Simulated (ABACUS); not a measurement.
# Ho: 7 runs along one coordinate

System: Ho (Im-3m, 1 atom in the cell).
Method: Kohn-Sham DFT of a periodic cell, PBE, PseudoDojo NC SR 0.4.1 PBE standard, lanthanides 3+ (f in core), spin-polarised (ABACUS 3.10.1).

The 7 runs differ only in the geometry, by an even scaling of the cell at fixed fractional positions. The structure derives from a Materials Project entry.

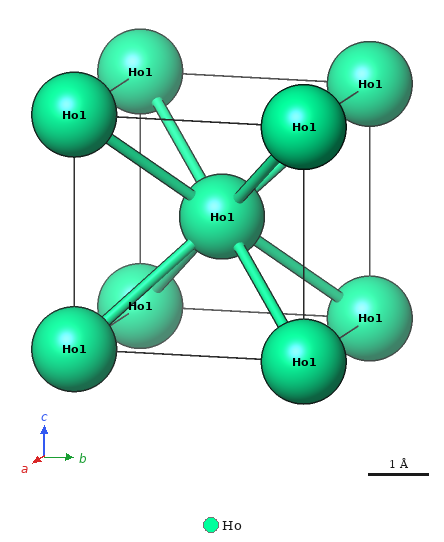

Figure 1. The structure of run 4 (ball-and-stick view of the cell 2 times as large as that of the calculation, set on its symmetry axes, seen slightly off an axis; atoms are numbered from 1 in the order of the input).

**Input of run 4**
```
INPUT_PARAMETERS
suffix              Ho
calculation         scf
basis_type          pw
pseudo_dir          ./
symmetry            1
dft_functional      pbe
ecutwfc             50
pseudo_rcut         10
nspin               2
nbands              10
ks_solver           dav
smearing_method     fd
smearing_sigma      0.00367493
scf_thr             1e-08
scf_nmax            100
mixing_type         broyden
mixing_beta         0.4
cal_force           1
cal_stress          1
kpar                4
```

**File STRU of run 4**
```
ATOMIC_SPECIES
Ho 164.9303 Ho.upf

LATTICE_CONSTANT
1.8897261246

LATTICE_VECTORS
-1.9905175072 1.9905175072 1.9905175072
1.9905175072 -1.9905175072 1.9905175072
1.9905175072 1.9905175072 -1.9905175072

ATOMIC_POSITIONS
Direct

Ho
0.0
1
0.0000000000 0.0000000000 0.0000000000 1 1 1 mag 0
```

**File KPT of run 4**
```
K_POINTS
0
Gamma
9 9 9 0 0 0
```

Command:
```bash
OMP_NUM_THREADS=1 mpirun -np 4 abacus > log
```

Lattice vectors (Å) and fractional positions of run 4:
```
  -1.990518    1.990518    1.990518
   1.990518   -1.990518    1.990518
   1.990518    1.990518   -1.990518
Ho  0.000000  0.000000  0.000000
```

Run 3 differs from it as follows:
```diff
--1.9905175072 1.9905175072 1.9905175072
-1.9905175072 -1.9905175072 1.9905175072
-1.9905175072 1.9905175072 -1.9905175072
+-1.9771579268 1.9771579268 1.9771579268
+1.9771579268 -1.9771579268 1.9771579268
+1.9771579268 1.9771579268 -1.9771579268
```

**Results, with one run withheld**

```tsv
run	volume per atom (Å³)	free energy per atom, from the lowest run given (meV)	pressure (GPa)
1	29.654	7.10	2.00
2	30.285	1.16	1.01
3	30.916	?	?
4	31.547	0.00	−0.68
5	32.178	4.09	−1.39
6	32.809	10.86	−2.05
7	33.440	20.13	−2.67
```

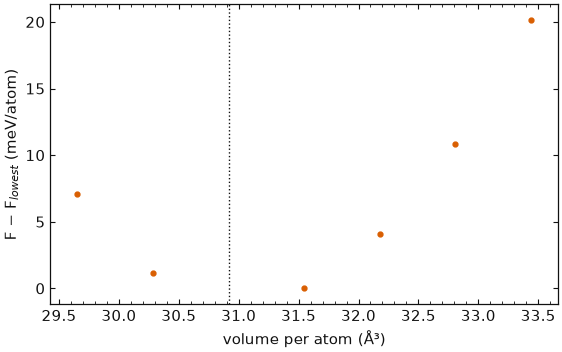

Figure 2. Free energy per atom of the runs given; the dotted line marks run 3.

Estimate the energy of run 3 from the others.

A cubic polynomial in V^(−2/3) (the Birch–Murnaghan form), fitted to the 6 runs given, misses them by at most 0.02 meV per atom. With x = V^(−2/3) − 0.10004 Å⁻², it reads F = 0.24631 − 2178.1 x + 8.6575e+05 x² + 62605 x³ (meV per atom). At run 3 it gives −1.08 meV per atom, and the run itself gives −1.09. The slope of the fit gives a pressure −dF/dV of 0.13 GPa there, and the run prints 0.12 GPa. The fit has its minimum at 31.017 Å³ per atom, where V d²F/dV² gives 40.8 GPa: the bulk modulus at this level, since symmetry fixes the shape and the positions.

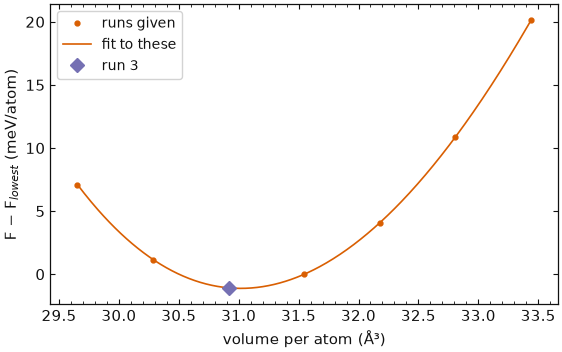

Figure 3. The fit and the withheld run.

**Some lines of the output (run 3)**
```
[...]
 E_Fermi        0.7695790655         10.4706603527
 E_Fermi        0.7666526039         10.4308437997
 E_Fermi        0.7664807721         10.4285059084
 E_Fermi        0.7661785481         10.4243939399
 E_Fermi        0.7659937547         10.4218796962
 E_Fermi        0.7657555296         10.4186384771
 E_Fermi        0.7657274671         10.4182566671
 E_Fermi        0.7657020597         10.4179109823
 E_KS(sigma->0) -88.2929533518       -1201.2872588331
 E_Fermi        0.7656668699         10.4174322009
 final etot is -1201.2976647 eV
 EFERMI = 10.417432201 eV
 TOTAL-PRESSURE: 1.219801 KBAR
 !FINAL_ETOT_IS -1201.2976646802794676 eV
```

Notes: Points of doubt noted for this run: f electrons in core.

Timing: 7 timed runs behind this (PBE equation of state) took 10 to 18 s of wall time each (median 11 s), on 4 MPI ranks of Intel Xeon Platinum 8259CL (Skylake/Cascade Lake). The hosts were shared, so the times are rough.
